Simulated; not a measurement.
**Single-point calculation, with input and output: Ti12CO (part 2 of 2)**

Continued. System: Ti12CO (slab, 14 atoms in the cell). Method: DFT PBE, scalar-relativistic, plane waves, PAW, PAW set soft_1, no spin polarisation; cutoff 420 eV, 5×5×1 k-mesh, Gaussian smearing of 0.1 eV. The structure derives from an entry of the Crystallography Open Database.

Geometry of the input (Å; fractional positions):
```
5.8151  0.0000  0.0000
0.0000  5.8151  0.0000
0.0000  0.0000  21.8060
Ti 0.2500  0.2500  0.1834
Ti 0.2500  0.7500  0.1834
Ti 0.7500  0.2500  0.1834
Ti 0.7500  0.7500  0.1834
Ti 0.0000  0.0000  0.2707
Ti 0.0000  0.5000  0.2707
Ti 0.5000  0.0000  0.2707
Ti 0.5000  0.5000  0.2707
Ti 0.2500  0.2500  0.3580
Ti 0.2500  0.7500  0.3580
Ti 0.7500  0.2500  0.3580
Ti 0.7500  0.7500  0.3580
C  0.0000  0.0000  0.4135
O  0.0705  0.1222  0.4511
```

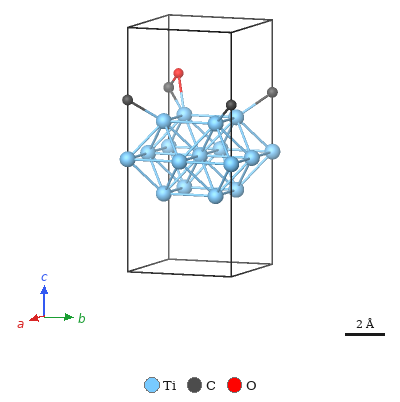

Fig. 1: The input geometry (ball-and-stick view of the cell of the calculation, with the vacuum cut short, seen slightly off an axis). An atom can appear more than once, as a periodic image.

Output, continued:
```
--- Forces (eV/Å), atoms counted from 1 ---
  atom   1  Ti    -0.03117024     0.00087734     0.01631570
  atom   2  Ti    -0.01647643    -0.00554577     0.02937347
  atom   3  Ti     0.02937582     0.01376896     0.03456541
  atom   4  Ti     0.02282888    -0.02044517     0.01957889
  atom   5  Ti     0.05076702     0.09159269    -0.18397098
  atom   6  Ti     0.11560391     0.06154453    -0.25452569
  atom   7  Ti     0.03766671     0.10986111    -0.18151311
  atom   8  Ti    -0.07691450    -0.03176244    -0.30139377
  atom   9  Ti     0.16481992     0.10547299     0.56525918
  atom  10  Ti    -0.21260258    -0.19626000     0.27830119
  atom  11  Ti    -0.28600759    -0.21328355     0.27968052
  atom  12  Ti     0.87760232     0.95018511     1.16592635
  atom  13  C     -3.18114441    -5.23459959    -5.39342909
  atom  14  O      2.50564545     4.36859200     3.92584872
  max |Σ_I F_I| component: 1.68e-5 eV/Å
--- Band table (eV; the first three rows and the last of 13) ---
  k-point 0: bands = ["-55.6255", "-55.6036", "-55.5718", "-55.5680", "-55.5677", "-55.5234", "-55.5211", "-55.4993", "-55.2316", "-55.1886", "-55.1533", "-55.1251", "-32.1294", "-32.1119", "-32.1032", "-32.1012", "-32.0969", "-32.0577", "-32.0508", "-32.0056", "-31.9951", "-31.9899", "-31.9592", "-31.9447", "-31.9368", "-31.9193", "-31.9081", "-31.8794", "-31.6880", "-31.6813", "-31.6442", "-31.6303", "-31.6122", "-31.6108", "-31.6069", "-31.5757", "-31.5392", "-31.5337", "-31.5190", "-31.5109", "-31.4388", "-31.3514", "-31.3317", "-31.3023", "-31.2895", "-31.2877", "-31.2756", "-31.2679", "-23.1597", "-8.6629", "-6.5399", "-6.3073", "-5.4313", "-3.8804", "-2.0560", "-1.3092", "-1.2829", "-1.2656", "-1.0668", "-0.9328", "-0.9169", "-0.7743", "-0.4961", "-0.4486", "-0.3973", "-0.2293", "-0.2137", "-0.0783", "0.5013", "0.7307", "0.7561", "0.9136", "0.9415", "1.0808", "1.1097", "1.1307", "1.1393", "1.1865", "1.6665", "1.6744", "1.8870", "1.9151", "1.9707", "1.9751", "1.9810", "2.0030", "2.0064", "2.0092", "2.0819", "2.2036", "2.2316", "2.4377", "2.6970"]
  k-point 1: bands = ["-55.6205", "-55.6005", "-55.5726", "-55.5719", "-55.5647", "-55.5269", "-55.5212", "-55.5026", "-55.2306", "-55.1876", "-55.1521", "-55.1282", "-32.1155", "-32.0991", "-32.0894", "-32.0863", "-32.0735", "-32.0483", "-32.0333", "-32.0064", "-31.9953", "-31.9724", "-31.9661", "-31.9393", "-31.9198", "-31.9156", "-31.9083", "-31.8824", "-31.7119", "-31.6849", "-31.6741", "-31.6571", "-31.6430", "-31.6287", "-31.6144", "-31.6022", "-31.5281", "-31.5189", "-31.5034", "-31.4958", "-31.4296", "-31.3474", "-31.3243", "-31.3153", "-31.3031", "-31.2974", "-31.2877", "-31.2764", "-23.1596", "-8.6616", "-6.5342", "-6.3090", "-5.3967", "-3.7058", "-1.9200", "-1.6466", "-1.1615", "-1.1221", "-0.9635", "-0.9383", "-0.7823", "-0.7001", "-0.3957", "-0.3573", "-0.3196", "-0.1732", "-0.1200", "0.0156", "0.5412", "0.5887", "0.6937", "0.7572", "0.8499", "0.9751", "1.0326", "1.0904", "1.1488", "1.1959", "1.3790", "1.5528", "1.6907", "1.8774", "1.9875", "2.0290", "2.0495", "2.0675", "2.0829", "2.1576", "2.1893", "2.2385", "2.2598", "2.4296", "2.7993"]
  k-point 2: bands = ["-55.6085", "-55.5952", "-55.5819", "-55.5752", "-55.5573", "-55.5344", "-55.5185", "-55.5104", "-55.2289", "-55.1861", "-55.1483", "-55.1351", "-32.0827", "-32.0675", "-32.0602", "-32.0556", "-32.0412", "-32.0335", "-32.0243", "-32.0178", "-32.0084", "-32.0030", "-31.9301", "-31.9074", "-31.9010", "-31.8766", "-31.8642", "-31.8298", "-31.8024", "-31.7692", "-31.7580", "-31.7154", "-31.6631", "-31.6375", "-31.6283", "-31.6155", "-31.5084", "-31.4956", "-31.4713", "-31.4525", "-31.4163", "-31.3807", "-31.3680", "-31.3449", "-31.3108", "-31.3047", "-31.2845", "-31.2780", "-23.1594", "-8.6595", "-6.5257", "-6.3114", "-5.3406", "-3.2047", "-2.4394", "-1.5513", "-1.1188", "-0.7987", "-0.7561", "-0.6739", "-0.6198", "-0.3961", "-0.3406", "-0.3071", "-0.1471", "-0.1343", "0.1304", "0.1766", "0.2754", "0.4032", "0.4897", "0.5166", "0.7000", "0.7904", "0.9870", "1.0616", "1.1343", "1.1775", "1.2673", "1.3279", "1.4807", "1.8303", "2.0562", "2.0727", "2.2035", "2.2352", "2.2784", "2.2897", "2.3245", "2.3724", "2.4092", "2.5021", "2.5310"]
  k-point 12: bands = ["-55.6041", "-55.5927", "-55.5788", "-55.5722", "-55.5609", "-55.5384", "-55.5222", "-55.5124", "-55.2282", "-55.1822", "-55.1530", "-55.1349", "-32.0717", "-32.0502", "-32.0458", "-32.0345", "-32.0284", "-32.0192", "-32.0113", "-31.9900", "-31.9715", "-31.9683", "-31.9322", "-31.9127", "-31.9010", "-31.8910", "-31.8734", "-31.8484", "-31.8021", "-31.7904", "-31.7694", "-31.7361", "-31.6939", "-31.6705", "-31.6538", "-31.6377", "-31.4965", "-31.4808", "-31.4668", "-31.4522", "-31.4091", "-31.3829", "-31.3695", "-31.3355", "-31.3147", "-31.3097", "-31.2998", "-31.2962", "-23.1592", "-8.6542", "-6.5153", "-6.3274", "-5.3153", "-3.0291", "-2.2772", "-1.4074", "-1.1622", "-0.9924", "-0.8865", "-0.5893", "-0.4559", "-0.3546", "-0.1693", "-0.0671", "-0.0493", "-0.0285", "0.1578", "0.2247", "0.2922", "0.3345", "0.4974", "0.5878", "0.7106", "0.7610", "0.9406", "1.0617", "1.1453", "1.1836", "1.2110", "1.2374", "1.5240", "1.8240", "1.9843", "2.0140", "2.0762", "2.0939", "2.1210", "2.1847", "2.2112", "2.2728", "2.3469", "2.4062", "2.4702"]
```

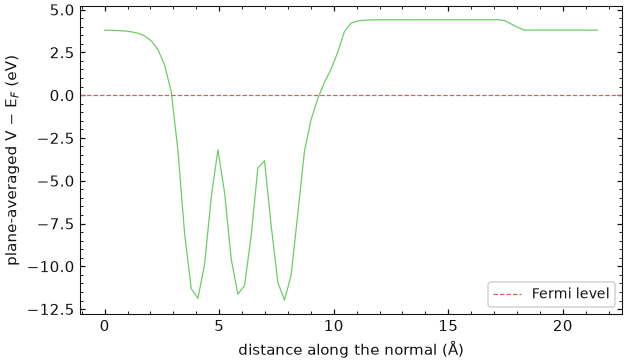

Fig. 2: Plane average of the electrostatic potential energy of an electron across the cell, from the Fermi level. The vacuum level lies 4.41 eV above the Fermi level on the upper side and 3.80 eV on the lower.

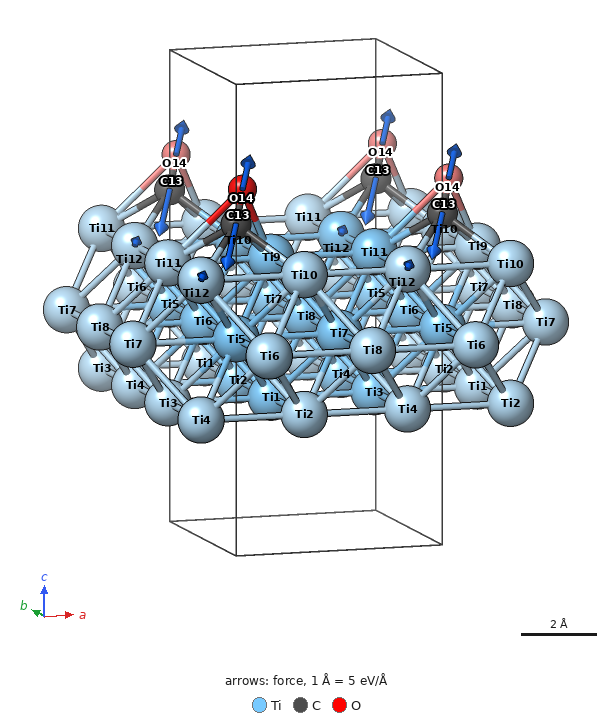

Fig. 3: Forces on the atoms as blue arrows (ball-and-stick view of the cell of the calculation, with the vacuum cut short, seen slightly off an axis; neighbours outside the cell are drawn fainter; atoms are numbered from 1 in the order of the input); the smallest are left out. The largest act on C13 (8.16 eV/Å); O14 (6.39 eV/Å). The geometry is not a stationary point of this energy.

Results in brief:

- outcome: converged
- electrons treated: 154
- free energy: −30806.8358 eV
- work function, top face: 4.41 eV
- work function, bottom face: 3.80 eV
- Fermi energy: 1.137 eV
- gap on the k-point mesh: none (metallic)
- work function (upper face): 4.41 eV
- largest force (length of the vector): 8.161 eV/Å
- wall time: 1.8 min (CPU time 3.5 min)
- peak memory: 1.4 GiB

Hardware: 2 threads of Arm Neoverse V1. The host was shared with other jobs. The program was a development build.
